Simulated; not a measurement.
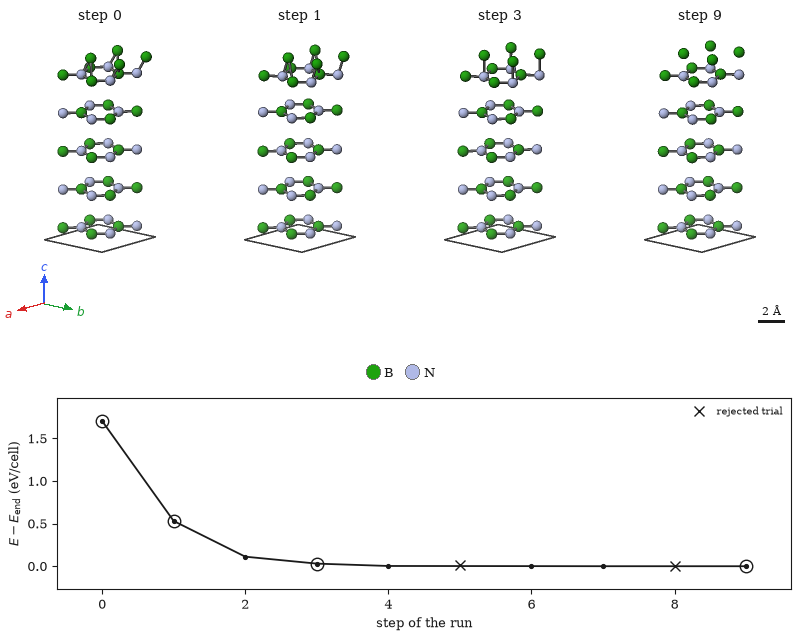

Frames of a constrained relaxation of a slab of composition B6N5 (cut from the P6_3/mmc phase), marked on the history of the run. The picture is a ball-and-stick view of the 2 × 2 repeat of the cell, outlined in the plane, without the vacuum, seen from a free direction.

Case: B put at a bridge B-B site. The slab is the (0 0 1) face of BN with B on it. 4 atoms are held fixed.

Level of theory: DFT PBE+D3(BJ), scalar-relativistic, plane waves, PAW. Settings: plane-wave cutoff 420 eV; k-point mesh 12 × 12 × 1; occupations gaussian; smearing width 0.05 eV; collinear spin; dipole correction; atoms relaxed in a fixed cell; force threshold 0.03 eV/Å; at most 70 steps.

**What happens along the run?**

Over 7 accepted moves (9 points after the start) the energy falls by 1.706 eV per cell of the calculation. The largest force component goes from 4.8 to 0.013 eV/Å. The line search rejected the trial steps at points 5, 8 of the run, counted from 0. A B atom moves most: 0.70 Å at 53° to the normal (+c side). By element the largest moves are B 0.70 Å, N 0.22 Å. The cell stays as it was. Some distances before and after: B–B 1.864 → 2.358 Å, B–N 1.558 → 1.947 Å. The program noted that the starting moments weren't kept. From step 0 to 1: a B atom moves most (0.20 Å), energy −1.174 eV per cell of the calculation. From step 1 to 3: a B atom moves most (0.39 Å), energy −0.501 eV per cell of the calculation. From step 3 to 9: a B atom moves most (0.16 Å), energy −30.7 meV per cell of the calculation.

| step | E − E(0), meV/atom | largest force component, eV/Å | note |
| --- | --- | --- | --- |
| 0 | 0.00 | 4.8343 |  |
| 1 | -106.76 | 2.1459 |  |
| 2 | -144.85 | 0.9449 |  |
| 3 | -152.26 | 0.3149 |  |
| 4 | -154.78 | 0.1301 |  |
| 5 | -153.89 | 0.1639 | rejected |
| 6 | -154.94 | 0.0380 |  |
| 7 | -155.04 | 0.0520 |  |
| 8 | -155.03 | 0.0559 | rejected |
| 9 | -155.05 | 0.0128 |  |

Limits of the set-up: the periodic images lie only 2.5 Å apart, so the values are limited by the cell's size.

Timing: the PBE+D3(BJ) relaxation behind this (11 atoms in its input) took 12 min (wall time) on one thread of Arm Neoverse V2, with a peak memory of 0.62 GiB. Command: `dft run input.yaml --threads 1 --pin off --max-ram 2560MiB --backend cpu --events-out ev --progress --plain --runs-dir out`. The host was shared, so the time is rough. The program was a development build.
